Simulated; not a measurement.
```
Cu K Nb O
1.0
     0.00000    0.00000   -8.44117
     7.98617    0.00000   -4.22059
     0.00000   -7.98617   -4.22059
Cu K Nb O
1 7 8 24
Direct
  0.36046 0.25000 0.25000
  0.99306 0.25000 0.25000
  0.25027 0.25000 0.74994
  0.75020 0.25000 0.75006
  0.25027 0.74994 0.25000
  0.75020 0.75006 0.25000
  0.49972 0.75000 0.75000
  0.99972 0.75000 0.75000
  0.73812 0.00325 0.49675
  0.24287 0.99572 0.50428
  0.49715 0.99572 0.99572
  0.98487 0.00325 0.00325
  0.49136 0.49675 0.49675
  0.98860 0.50428 0.50428
  0.73812 0.49675 0.00325
  0.24287 0.50428 0.99572
  0.14609 0.25000 0.49989
  0.64217 0.25000 0.50214
  0.89430 0.25000 0.99786
  0.39598 0.25000 0.00011
  0.89115 0.75072 0.50011
  0.39188 0.74928 0.50011
  0.14126 0.75072 0.99989
  0.64198 0.74928 0.99989
  0.39598 0.00011 0.25000
  0.89430 0.99786 0.25000
  0.14126 0.99989 0.75072
  0.64198 0.99989 0.74928
  0.14609 0.49989 0.25000
  0.64217 0.50214 0.25000
  0.39188 0.50011 0.74928
  0.89115 0.50011 0.75072
  0.27113 0.50141 0.50141
  0.77607 0.49971 0.49971
  0.02578 0.49971 0.00029
  0.52255 0.50141 0.99859
  0.02578 0.00029 0.49971
  0.52255 0.99859 0.50141
  0.27549 0.00029 0.00029
  0.77396 0.99859 0.99859
```

Spin-polarised.

Computed with DFT PBE, scalar-relativistic, plane waves, PAW.

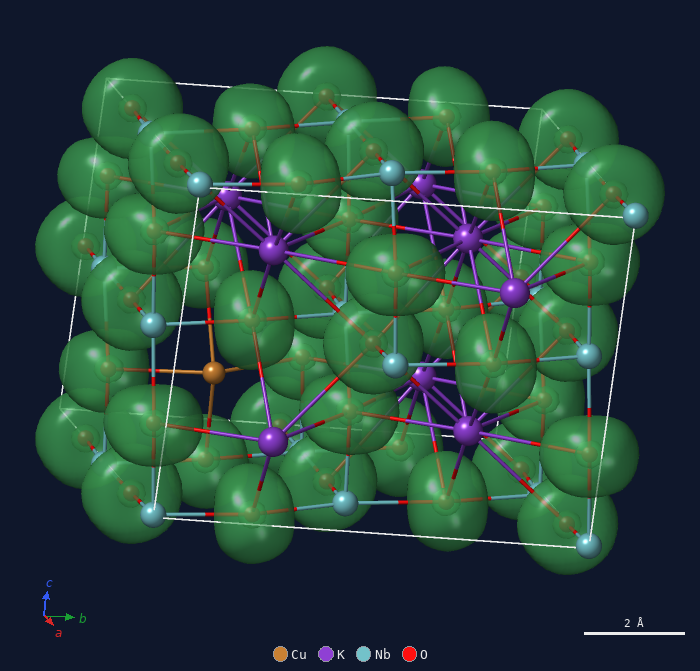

K7Nb8CuO24 (cell with a defect). Isosurface of the electron localisation function at 0.6 (green), seen slightly off an axis. Core shells and regions of very low density are left out. Sticks mark near contacts.

Where are the electrons localised?

Answer. The surface consists of 24 regions wrapped around O (the valence shell of each), counted in one cell of 40 atoms. Any copies at cell faces, edges or corners count once. Along the contacts the grid gives the following. Nb–O (1.82 Å): the ELF peaks at about 0.80 in the valence shell of O, 0.5 Å from its nucleus, and drops to about 0.30 between the two atoms. Cu–O (2.13 Å): the ELF peaks at about 0.80 in the valence shell of O, 0.6 Å from its nucleus, and is about 0.15 at the midpoint: no shared electron pair shows on this line.

Timing: the PBE relaxation behind this (40 atoms in its input) needed 40 s of wall time on 4 threads of Intel Xeon 6975P-C (Granite Rapids), with a peak memory of 2.4 GiB. The command was `dft run input.yaml --threads 4 --pin off --max-ram 6144MiB --backend cpu --events-out ev --progress --plain --runs-dir out`. The host was shared, so the time is rough. The program was a development build.
